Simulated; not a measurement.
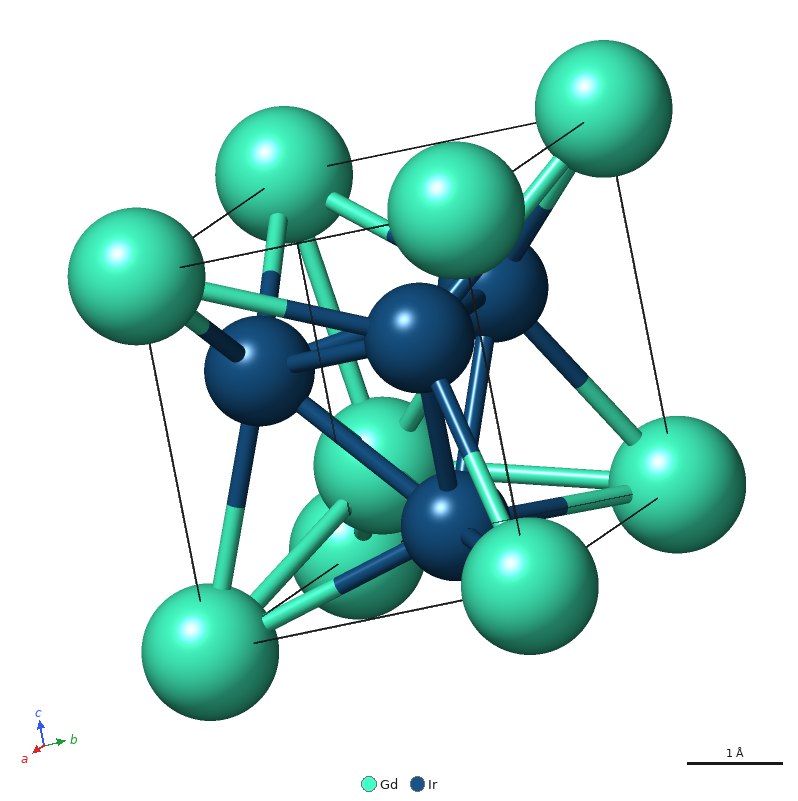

The image is a ball-and-stick drawing of a crystal, viewed slightly off an axis. The simulation cell is drawn as a box.

```xyz
6
Lattice="0.0000 3.7758 3.7758 3.7758 0.0000 3.7758 3.7758 3.7758 0.0000" Properties=species:S:1:pos:R:3 pbc="T T T"
Gd    0.0000    0.0000    0.0000
Gd    1.8879    1.8879    1.8879
Ir    4.7197    4.7197    4.7197
Ir    4.7197    2.8318    2.8318
Ir    2.8318    2.8318    4.7197
Ir    2.8318    4.7197    2.8318
```

Setup: DFT, PAW plane waves, PBE+U; E_cut = 420 eV, a 6×6×6 k-point grid, Fermi-Dirac smearing of 0.1 eV, U_eff = 2.79 eV on Gd f, collinear spins. The state is ferromagnetic.

**What does a Bader analysis give?**

Gd +1.49 e; Ir -0.75 e.

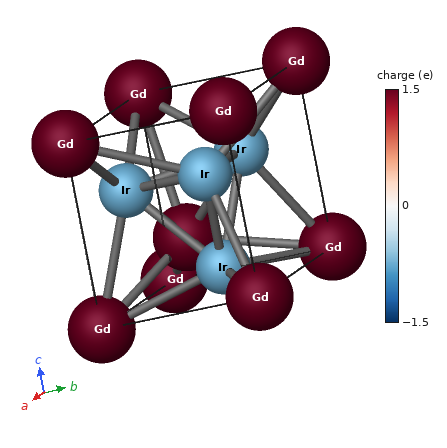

The atoms coloured by those charges.

Where the cell comes from: a structure as deposited in the Crystallography Open Database. No relaxation was applied. An electronic-structure calculation with the program was run on it.

At this level of theory the cell isn't at rest (compressed, at 5 GPa), so its distances can differ from those at equilibrium, the more so the softer the solid, and its magnetic state may change on relaxation.

The run behind this (6 atoms in its input) took 4 min on one thread of Intel Xeon Platinum 8488C (Sapphire Rapids). The command was `dft run input.yaml --threads 1 --pin off --max-ram 2560MiB --backend cpu --events-out ev --progress --plain --runs-dir out`. The host was shared, and the program was a development build.
